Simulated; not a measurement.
System: SnO$_{2}$.

Input file:

```
crystal:
  lattice:
    - [4.8265176357, 0.0, 0.0]
    - [0.0, 4.8283676035, 0.0]
    - [0.0, 0.0, 3.2381666599]
  atoms:
    - { symbol: Sn, position: [0.492590639, 0.4925969715, 0.4808547355] }
    - { symbol: Sn, position: [0.0, 0.0, 0.0] }
    - { symbol: O, position: [0.3064962475, 0.3066616298, 0.0] }
    - { symbol: O, position: [0.8064962475, 0.1933383702, 0.5] }
    - { symbol: O, position: [0.1935037525, 0.8066616298, 0.5] }
    - { symbol: O, position: [0.6935037525, 0.6933383702, 0.0] }
basis:
  ecutwfc: 420
kpoints:
  mp_grid: { grid: [6, 6, 8] }
hamiltonian:
  xc: pbe
scf:
  occupations: { method: gaussian, width: 0.05 }
output:
  forces: true
  stress: true
  eigenvalues: true
  write_density: true
  write_potential: true
  elf: true
  volumetric_format: npy
```

Run with:

```sh
dft run input.yaml --threads 1 --pin off --max-ram 2560MiB --backend cpu --events-out ev --progress --plain --runs-dir out
```

Below, planes, directions and counts refer to the conventional cell (a = 6.83 Å, b = 6.83 Å, c = 3.24 Å, α = 90.00°, β = 90.00°, γ = 89.98°).

Space group Cm (the run itself found P1); a structure from a database of computed crystals, not necessarily the ambient phase; changed on purpose from its base cell (atom 1 (Sn) moved +0.080 A towards its neighbour atom 3 (O) at 2.089 A); not relaxed (largest force 1.6 eV/Å).

Level of theory: DFT PBE, scalar-relativistic, plane waves, PAW.

Question: What can the converged valence pseudo-density and electron localisation function tell about the bonding?

Answer: Sn–O (2.09 Å): the density is about 0.61 e/Å³ at the midpoint; the ELF peaks at about 0.80 in the valence shell of O, 0.6 Å from its nucleus, and is about 0.25 at the midpoint; no localised pair shows between them.

Question: Does the calculation make it a metal, or give it a gap?

Answer: It is gapped, with a Kohn–Sham gap of 0.65 eV on the k-point mesh, an upper bound to the gap of this method.

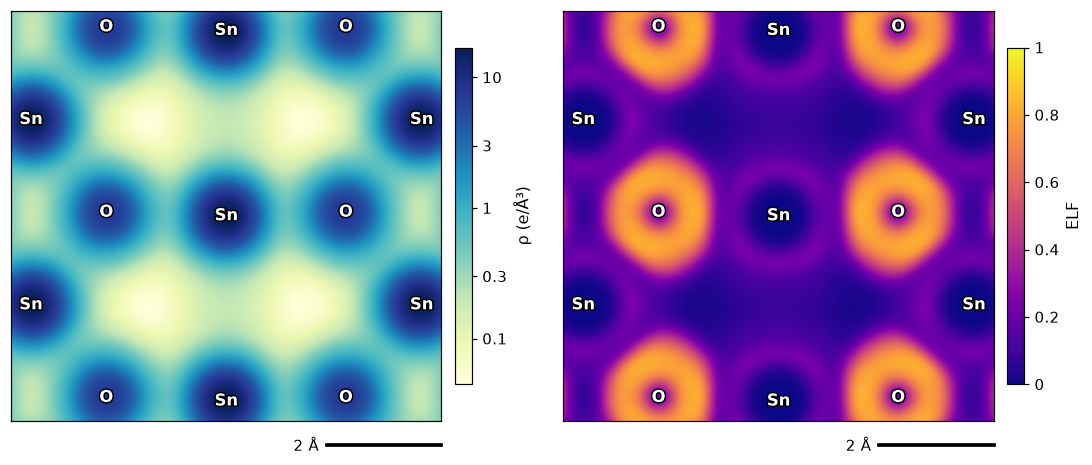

Computed valence pseudo-density and electron localisation function on the (100) plane of the conventional cell, in this order. 

Core electrons are frozen (PAW), and the valence fields are smoothed inside the atomic spheres.

Cost: the PBE single point behind this (6 atoms in its input) needed 45 s on one thread of Arm Neoverse V2, with a peak memory of 0.49 GiB. The host was shared with other jobs. The program was a development build.
